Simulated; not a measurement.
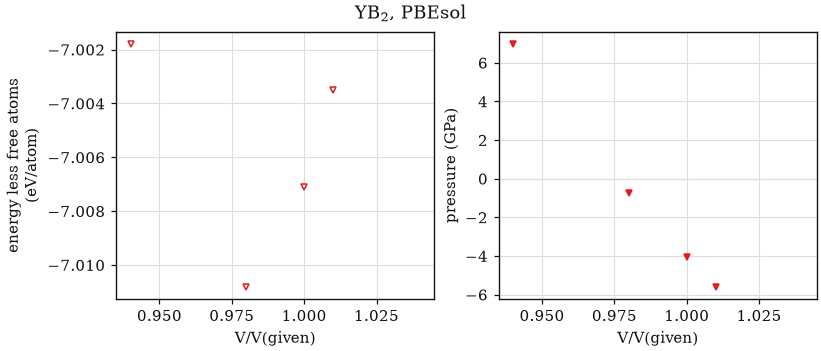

The figure shows the energy less free atoms and pressure against V/V(given) for YB₂, space group P6/mmm (No. 191).

The given structure:
```
Y B
1.0
     3.30420    0.00000    0.00000
    -1.65210    2.86152    0.00000
     0.00000    0.00000    3.84650
Y B
1 2
Cartesian
  0.0000 0.0000 0.0000
  0.0000 1.9077 1.9232
  1.6521 0.9538 1.9232
```

Calculation: periodic Kohn-Sham DFT of a crystal at fixed atoms, scaled to the stated factor times the given cell; pressure positive in compression, energy less spherical unpolarised free atoms. Level: PBEsol.

- method: all-electron LAPW
- relativity: scalar
- k mesh: 11×11×9
- occupations: Fermi–Dirac
- smearing width: 0.03 eV
- basis error target: 1 (meV/atom)
- nucleus: Gaussian

V(given) is 12.12 Å³/atom.

The point at V/V(given) 1.04 is left out of the plot. What does the calculation give there?

| V/V(given) | energy less free atoms (eV/atom) | pressure (GPa) |
| --- | --- | --- |
| 1.04 | −6.9860 | −9.8 |

Caveats: the atomic fractions, and in a volume scan the shape, are frozen while scaling, which makes layered, chain and framework solids too stiff.

Timing: 5 timed runs behind this (inputs of 3 atoms) took 19 to 26 s of wall time each (median 20 s), on one thread of Arm Neoverse V1. Launch command: `dft run input.yaml --threads 1 --pin off --max-ram 4096MiB --backend cpu --events-out ev --progress --plain --runs-dir out`. The hosts were shared, and the program was a development build.
